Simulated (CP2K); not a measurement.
# Energy of CdS along an even scaling of the cell

System: CdS (P3m1, 2 atoms in the cell).
Method: Kohn-Sham DFT of a periodic cell, PBE, GTH-PBE with UZH-TZVP basis, no spin polarisation (CP2K 2026.2).

The 6 runs differ only in the geometry, by an even scaling of the cell at fixed fractional positions. The structure derives from a Materials Project entry.

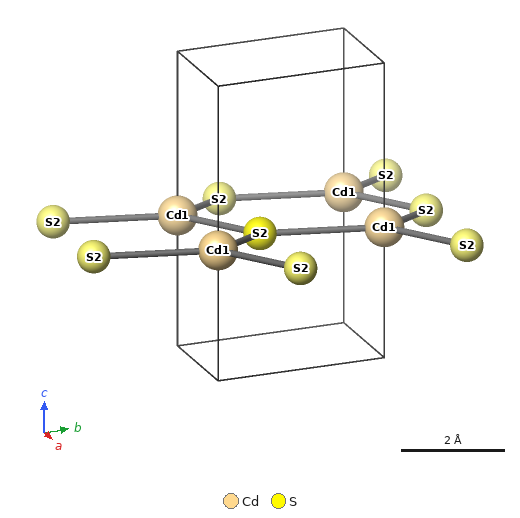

Figure 1. The structure of run 4 (ball-and-stick view of the cell of the calculation, seen slightly off an axis; neighbours outside the cell are drawn fainter; atoms are numbered from 1 in the order of the input).

## Input of run 4
```
&GLOBAL
  PROJECT cds_eos
  RUN_TYPE ENERGY_FORCE
  PRINT_LEVEL LOW
&END GLOBAL
&FORCE_EVAL
  METHOD QS
  STRESS_TENSOR ANALYTICAL
  &DFT
    BASIS_SET_FILE_NAME BASIS_MOLOPT_UZH
    POTENTIAL_FILE_NAME POTENTIAL_UZH
    WFN_RESTART_FILE_NAME previous-RESTART.kp
    &MGRID
      CUTOFF 450
      REL_CUTOFF 60
      NGRIDS 4
    &END MGRID
    &QS
      METHOD GPW
      EPS_DEFAULT 1.0E-10
    &END QS
    &KPOINTS
      SCHEME MONKHORST-PACK 7 7 5
      GAMMA_CENTERED T
      SYMMETRY T
      SYMMETRY_BACKEND SPGLIB
    &END KPOINTS
    &SCF
      SCF_GUESS RESTART
      EPS_SCF 1.0E-6
      MAX_SCF 100
      ADDED_MOS 10
      CHOLESKY OFF
      EPS_EIGVAL 1.0E-7
      &DIAGONALIZATION ON
        ALGORITHM STANDARD
      &END DIAGONALIZATION
      &MIXING ON
        METHOD BROYDEN_MIXING
        ALPHA 0.4
        BETA 1.5
        NBUFFER 8
      &END MIXING
      &SMEAR ON
        METHOD FERMI_DIRAC
        ELECTRONIC_TEMPERATURE 580.23
      &END SMEAR
    &END SCF
    &XC
      &XC_FUNCTIONAL PBE
      &END XC_FUNCTIONAL
    &END XC
    &PRINT
      &KPOINTS ON
      &END KPOINTS
      &MULLIKEN ON
      &END MULLIKEN
      &MO ON
        ENERGIES T
        OCCUPATION_NUMBERS T
        &EACH
          QS_SCF 0
        &END EACH
        ADD_LAST NUMERIC
      &END MO
    &END PRINT
  &END DFT
  &SUBSYS
    &CELL
      A 4.2893900763 0.0000000000 0.0000000000
      B -2.1446950382 3.7147207728 0.0000000000
      C 0.0000000000 0.0000000000 5.8426122916
      PERIODIC XYZ
    &END CELL
    &COORD
      Cd  0.0000000000 0.0000000000 2.5864772532
      S   2.1446950383 1.2382402575 2.5374937265
    &END COORD
    &KIND Cd
      BASIS_SET TZVP-MOLOPT-PBE-GTH-q12
      POTENTIAL GTH-PBE-q12
    &END KIND
    &KIND S
      BASIS_SET TZVP-MOLOPT-PBE-GTH-q6
      POTENTIAL GTH-PBE-q6
    &END KIND
    &PRINT
      &ATOMIC_COORDINATES ON
      &END ATOMIC_COORDINATES
      &CELL ON
      &END CELL
    &END PRINT
  &END SUBSYS
  &PRINT
    &FORCES ON
    &END FORCES
    &STRESS_TENSOR ON
    &END STRESS_TENSOR
  &END PRINT
&END FORCE_EVAL
```

Command:
```bash
OMP_NUM_THREADS=1 cp2k.psmp -i cds_eos.inp -o cds_eos.out
```

Lattice vectors (Å) and fractional positions of run 4:
```
   4.289390    0.000000    0.000000
  -2.144695    3.714721    0.000000
   0.000000    0.000000    5.842612
Cd  0.000000  0.000000  0.442692
S   0.666667  0.333333  0.434308
```

Run 5 differs from it as follows:
```diff
-      A 4.2893900763 0.0000000000 0.0000000000
-      B -2.1446950382 3.7147207728 0.0000000000
-      C 0.0000000000 0.0000000000 5.8426122916
+      A 4.3172440391 0.0000000000 0.0000000000
+      B -2.1586220196 3.7388430122 0.0000000000
+      C 0.0000000000 0.0000000000 5.8805523956
-      Cd  0.0000000000 0.0000000000 2.5864772532
-      S   2.1446950383 1.2382402575 2.5374937265
+      Cd  0.0000000000 0.0000000000 2.6032730307
+      S   2.1586220197 1.2462810039 2.5539714203
```

## Results, with one run withheld

```tsv
run	volume per atom (Å³)	free energy per atom, from the lowest run given (meV)	pressure (GPa)	gap on the mesh (eV)
1	42.897	16.33	2.10	1.63
2	43.810	6.55	1.35	1.60
3	44.722	0.82	0.67	1.56
4	46.548	0.00	−0.48	1.43
5	47.460	?	?	?
6	48.373	10.93	−1.40	1.27
```

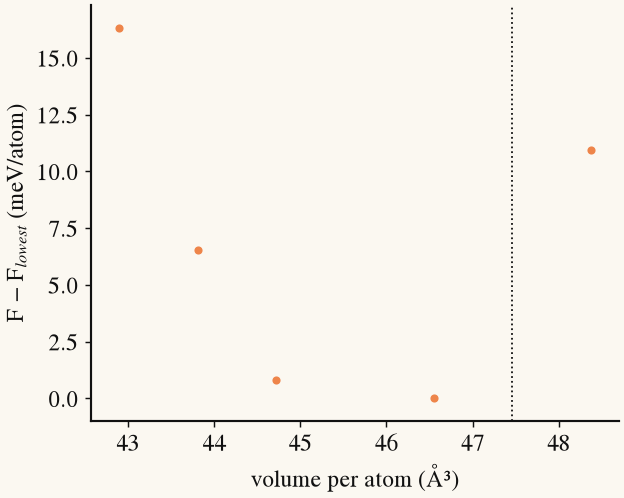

Figure 2. Free energy per atom of the runs given; the dotted line marks run 5.

Fit the runs given and predict run 5.

A cubic polynomial in V^(−2/3) (the Birch–Murnaghan form), fitted to the 5 runs given, misses them by at most 0.01 meV per atom. With x = V^(−2/3) − 0.07881 Å⁻², it reads F = −0.67351 + 1850 x + 1.5021e+06 x² + 4.7962e+06 x³ (meV per atom). At run 5 it gives 4.15 meV per atom, and the run itself gives 4.16. The slope of the fit gives a pressure −dF/dV of −0.97 GPa there, and the run prints −0.97 GPa. The fit has its minimum at 45.736 Å³ per atom, where V d²F/dV² gives 28.4 GPa. Cell shape and fractional positions are held, so this is the stiffness under even scaling; the relaxed bulk modulus wasn't computed and can be far lower in a crystal of layers, chains or molecules like this one. The gap on the mesh goes, without turning, from 1.63 eV in run 1 to 1.27 eV in run 6; run 5 has 1.35 eV. These are gaps of this functional on this mesh, which can miss the band edges; they aren't the measured gap.

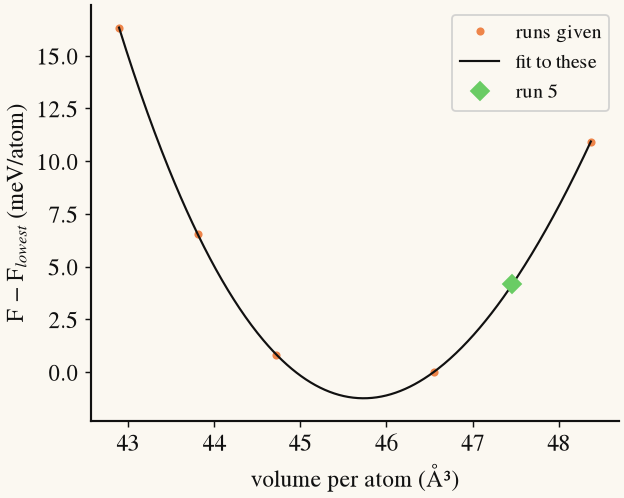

Figure 3. The fit and the withheld run.

## Some lines of the output (run 5)
```
[...]
 CELL| Volume [angstrom^3]:                                            94.920923
 CELL_REF| Volume [angstrom^3]:                                        94.920923
                        Smear method:                                FERMI_DIRAC
  Step     Update method      Time    Convergence         Total energy    Change
  Fermi energy:                                                -0.01878562084394
  Total energy:                                               -56.31029645200165
  Total energy (extrapolated to T->0):                        -56.31029645020561
 MO| E(Fermi):           -0.018786 a.u.         -0.511183 eV
```

Timing: 6 timed runs behind this (PBE single point; inputs of 2 atoms) needed 18 to 20 s of wall time each (median 19 s), on one thread of Intel Xeon Platinum 8375C (Ice Lake). The hosts were shared, so the times are rough.
